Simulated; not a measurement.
A periodic structure is given below.

```cif
data_structure
_symmetry_space_group_name_H-M 'P 3 m 1'
_symmetry_Int_Tables_number 156
_cell_length_a 4.1881
_cell_length_b 4.1881
_cell_length_c 5.0025
_cell_angle_alpha 90.000
_cell_angle_beta 90.000
_cell_angle_gamma 120.000
_cell_volume 75.99
loop_
_atom_site_label
_atom_site_type_symbol
_atom_site_symmetry_multiplicity
_atom_site_Wyckoff_symbol
_atom_site_fract_x
_atom_site_fract_y
_atom_site_fract_z
_atom_site_occupancy
Sr1 Sr 1 a 0.00000 0.00000 0.00000 1
Ga1 Ga 1 c 0.66667 0.33333 0.54940 1
Si1 Si 1 b 0.33333 0.66667 0.44440 1
H1 H 1 c 0.66667 0.33333 0.90310 1
```

Q: Summarise the structure in words.

A: The structure is one of SrGaSiH. The symmetry is that of P3m1 (No. 156), on a primitive hexagonal lattice. Content of the cell: 1 Sr, 1 Ga, 1 Si, 1 H (Z = 1). About every Ga there are three Si and one H in a distorted tetrahedral arrangement (2.47 Å to Si, 1.77 Å to H). Each Si is bonded to six Sr and three Ga (3.28 to 3.68 Å to Sr, 2.47 Å to Ga). Each H atom is coordinated by three Sr and one Ga in a distorted tetrahedral arrangement (2.47 Å to Sr, 1.77 Å to Ga). With all bonds counted the structure is a three-dimensional framework. Leaving out the bonds to Sr, what remains is GaSiH layers parallel to (001).

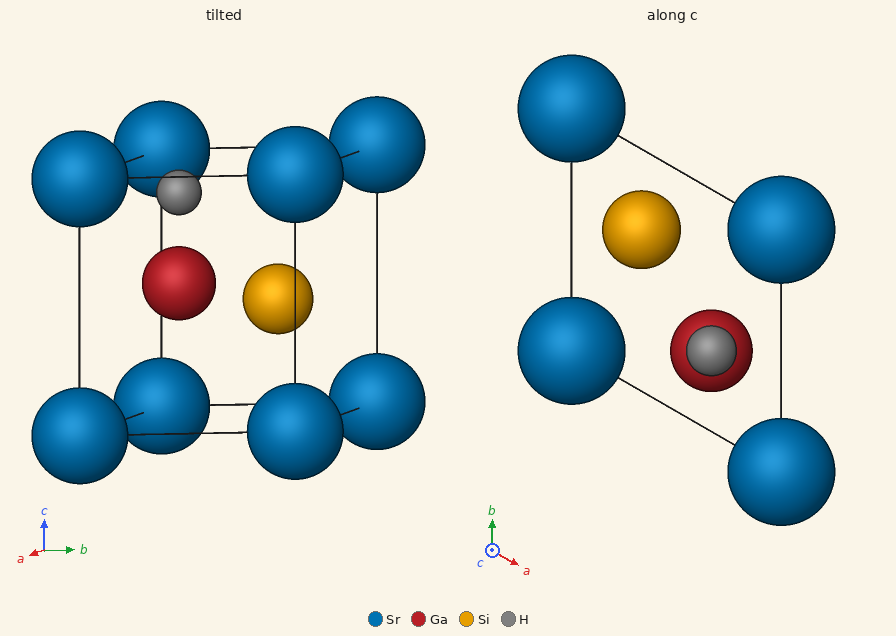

Drawn in the spheres-only manner and seen slightly off an axis and along the c axis. One conventional unit cell is framed, with atoms on its boundary repeated. Colours: strontium blue, gallium red, silicon orange, hydrogen grey.

The cell started as a structure as deposited in the Crystallography Open Database. Earlier steps of the study may have refined or changed the cell and positions. The program was used for an electronic-structure calculation on it.

The run behind this (4 atoms in its input) took 31 s (wall time) on one thread (processor not recorded). The program was a development build.
